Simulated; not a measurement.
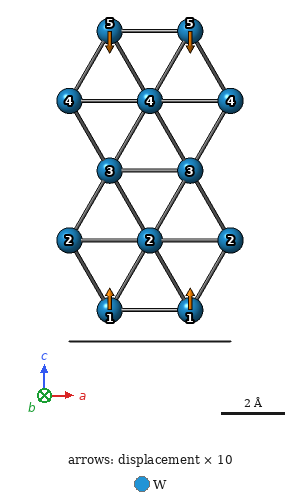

This is a relaxation of a slab of composition W (cut from the Im-3m phase). The starting structure is drawn; orange arrows show the displacements, 10 times their true length.

The picture is a ball-and-stick view of the 2 × 3 repeat of the cell, outlined in the plane, without the vacuum, seen along the b axis.

Case: (1 1 0) slab, atoms relaxed. The slab is the (1 1 0) face of W.

Computed with an electronic-structure code, DFT PBEsol, scalar-relativistic, plane waves, PAW.

Input file:
```yaml
crystal:
  lattice:
    - [2.7317561333, 0.0, 0.0]
    - [-0.9105853778, 2.5755243819, 0.0]
    - [0.0, 0.0, 23.9218781711]
  atoms:
    - { symbol: W, position: [0.5, 0.5, 0.3135205332] }
    - { symbol: W, position: [0.0, 0.0, 0.4067602666] }
    - { symbol: W, position: [0.5, 0.5, 0.5] }
    - { symbol: W, position: [0.0, 0.0, 0.5932397334] }
    - { symbol: W, position: [0.5, 0.5, 0.6864794668] }
basis:
  ecutwfc: 420
kpoints:
  mp_grid: { grid: [13, 13, 1] }
hamiltonian:
  xc: pbesol
scf:
  occupations: { method: gaussian, width: 0.1 }
output:
  forces: true
  eigenvalues: true
  write_density: true
  write_potential: true
  elf: true
  volumetric_format: npy
relax:
  adjacent_minimum: "off"
  f_tol: 0.02
  max_steps: 60
efield:
  axis: 3
  dipole_correction: true
  ramp_width: 0.04
```

Command:
```bash
dft run input.yaml --threads 1 --pin off --max-ram 2560MiB --backend cpu --events-out ev --progress --plain --runs-dir out
```

Question: Describe the change and its energy.

Answer: The largest moves relative to the structure's centre, 0.073 Å, are those of W1 and W5. W1 goes along the normal (+c). The cell stays as it was. Among the contacts that change: W1–W2 2.732 → 2.668 Å, W1–W2 (another image) 3.154 → 3.100 Å, W2–W3 2.732 → 2.736 Å. After 4 accepted moves (5 points after the start) the energy has fallen by 52.3 meV per cell of the calculation. The largest force component goes from 0.65 to 0.00022 eV/Å. The line search rejected the trial step at point 1 of the run, counted from 0.

The PBEsol relaxation behind this (5 atoms in its input) took 4.6 min on one thread of Arm Neoverse V1, with a peak memory of 0.52 GiB. The host was shared, and the program was a development build.
